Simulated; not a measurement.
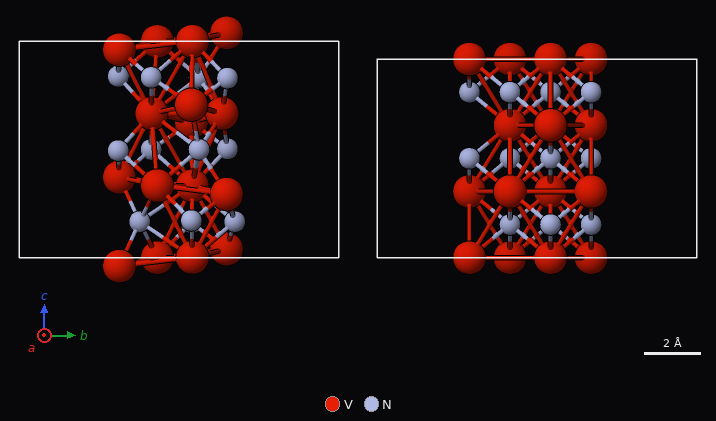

Two geometries of a wire of composition VN, drawn at one scale. One is the start of a relaxation, the other its converged end. The picture is a ball-and-stick view of the cell of the calculation, with the vacuum cut short, seen along the a axis.

Level of theory: DFT PBE, scalar-relativistic, plane waves, PAW. Set-up: plane-wave cutoff 420 eV; k-point mesh 1 × 1 × 8; occupations gaussian; smearing width 0.05 eV; no spin polarisation; cell relaxed at fixed a, b, alpha, beta, gamma; force threshold 0.02 eV/Å; at most 45 steps.

Which one is relaxed?

The left one is the relaxed one. Case: wire along [1 1 1], 24 atoms a period. The largest moves relative to the centre of the atoms, 0.47 Å, are those of N atoms. Largest moves by element: N 0.47 Å, V 0.43 Å. Along the periodic axis the drawn cell goes c 7.130 → 7.766 Å (+8.9 %). Among the contacts that change: V–V 2.911 → 3.526 Å, N–V 2.058 → 2.476 Å, V–V 2.911 → 2.503 Å, V–V 2.911 → 2.527 Å. Among the angles between lasting bonds that change: V–N–V 90.0° → 136.6°, V–N–V 90.0° → 134.8°, V–N–V 180.0° → 140.7°. After 14 accepted moves (18 points after the start) the energy has fallen by 11.258 eV per cell of the calculation. The largest force component goes from 4.8 to 0.014 eV/Å. The line search rejected the trial steps at points 9, 12 of the run, counted from 0. At 2 points the geometry stayed and the basis and grid were re-selected for the new cell (energy shift of 0.120 eV per cell of the calculation at most each time).

Limits of the set-up: the k-point mesh may be coarse for a cell with partly filled bands.

Cost: the PBE cell relaxation behind this (24 atoms in its input) took 15 min of wall time on 4 threads of Arm Neoverse V2, with a peak memory of 3.5 GiB. Command: `dft run input.yaml --threads 4 --pin off --max-ram 11264MiB --backend cpu --events-out ev --progress --plain --runs-dir out`. The host was shared with other jobs. The program was a development build.
